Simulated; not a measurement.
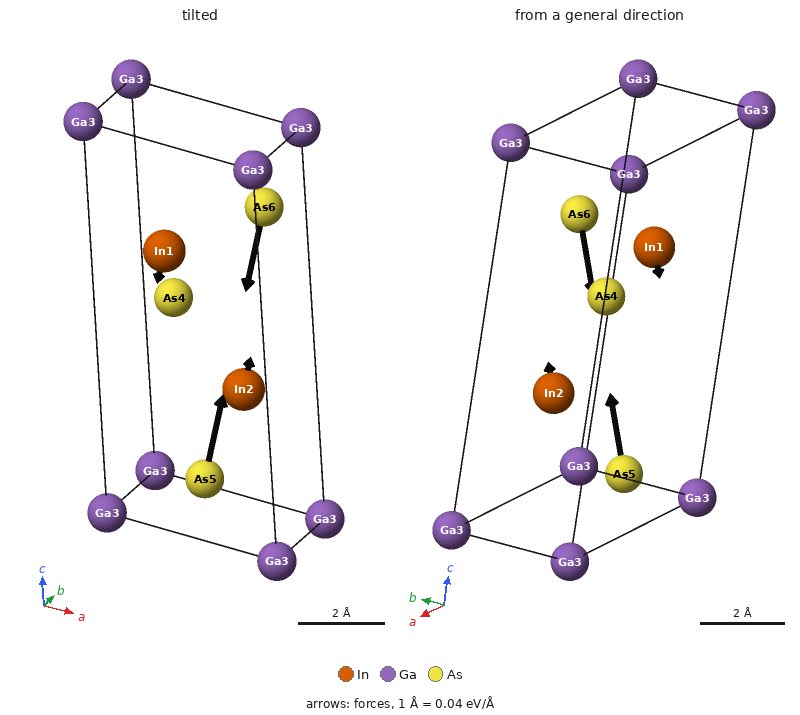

This spheres-only model is shown slightly off an axis and from a general direction. The parallelepiped is the cell (the run's own, in a reduced setting). The arrows are the computed forces on the atoms.

System: In$_{2}$GaAs$_{3}$. Run with DFT PBEsol, scalar-relativistic, plane waves, PAW and these settings: plane waves to 420 eV, k-points about 0.13 Å⁻¹ apart, Gaussian smearing of 0.15 eV, no spin polarisation.

### Is the structure at a minimum of the energy?

No. The atoms still feel forces of up to about 0.068 eV/Å, above a usual threshold of 0.01 to 0.03 eV/Å.

### Which atom carries the strongest force?

As5 and As6, about 0.068 eV/Å.

Starting structure: a structure listed in the Materials Project. The cell was then strained or its atoms displaced on purpose. It went into a calculation with the program.

Cost: the PBEsol single point behind this (6 atoms in its input) needed 60 s of wall time on 2 threads of AMD EPYC 9R45 (Zen 5), with a peak memory of 2 GiB. The host was shared with other jobs. The program was a development build.
